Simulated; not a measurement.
Structure data:

```
CELL_PARAMETERS angstrom
6.35370 0.00000 0.00000
0.00000 6.85450 0.00000
0.00000 0.00000 4.39530
ATOMIC_POSITIONS crystal
Y 0.36730 0.25000 0.05910
Y 0.13270 0.75000 0.55910
Y 0.86730 0.25000 0.44090
Y 0.63270 0.75000 0.94090
F 0.52270 0.25000 0.59100
F 0.97730 0.75000 0.09100
F 0.02270 0.25000 0.90900
F 0.47730 0.75000 0.40900
F 0.16520 0.06430 0.37550
F 0.33480 0.93570 0.87550
F 0.66520 0.43570 0.12450
F 0.83480 0.56430 0.62450
F 0.83480 0.93570 0.62450
F 0.66520 0.06430 0.12450
F 0.33480 0.56430 0.87550
F 0.16520 0.43570 0.37550
```

### What crystal do these data define?

The stoichiometry is YF3. It belongs to space group Pnma (No. 62) and has a primitive orthorhombic lattice. The cell holds 16 atoms (4 Y, 12 F), Z = 4. Each Y atom is coordinated by nine F at 2.28 to 2.54 Å. F is linked to three Y at 2.28 to 2.54 Å. The bonds build a three-dimensional framework.

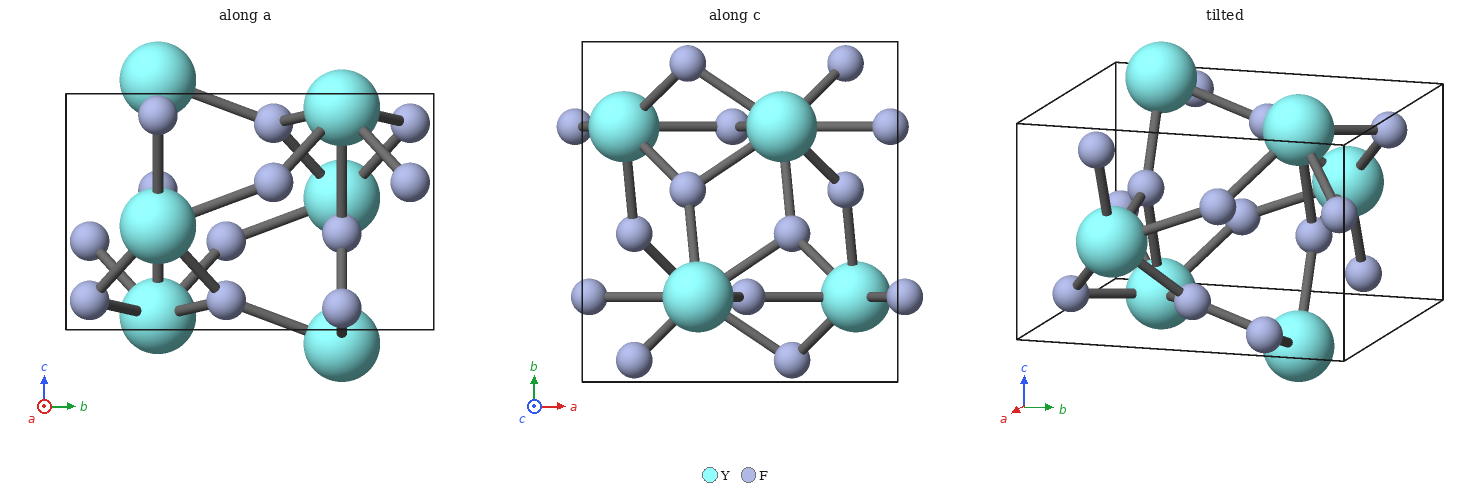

The figure gives a ball-and-stick picture of the atoms, viewed along the a axis, along the c axis and slightly off an axis. The frame is the conventional unit cell; atoms at its boundary are shown with their periodic copies.

Starting structure: a structure as deposited in the Crystallography Open Database. Earlier steps of the study may have refined or changed the cell and positions. It was run through an electronic-structure code as a DFT input.

Run time: the r2SCAN single point behind this (16 atoms in its input) took 28 s on one thread of Intel Xeon 6975P-C (Granite Rapids), with a peak memory of 1 GiB. The command was `dft run input.yaml --threads 1 --pin off --max-ram 3072MiB --backend cpu --events-out ev --progress --plain --runs-dir out`. The host was shared, so the time is rough. The program was a development build.
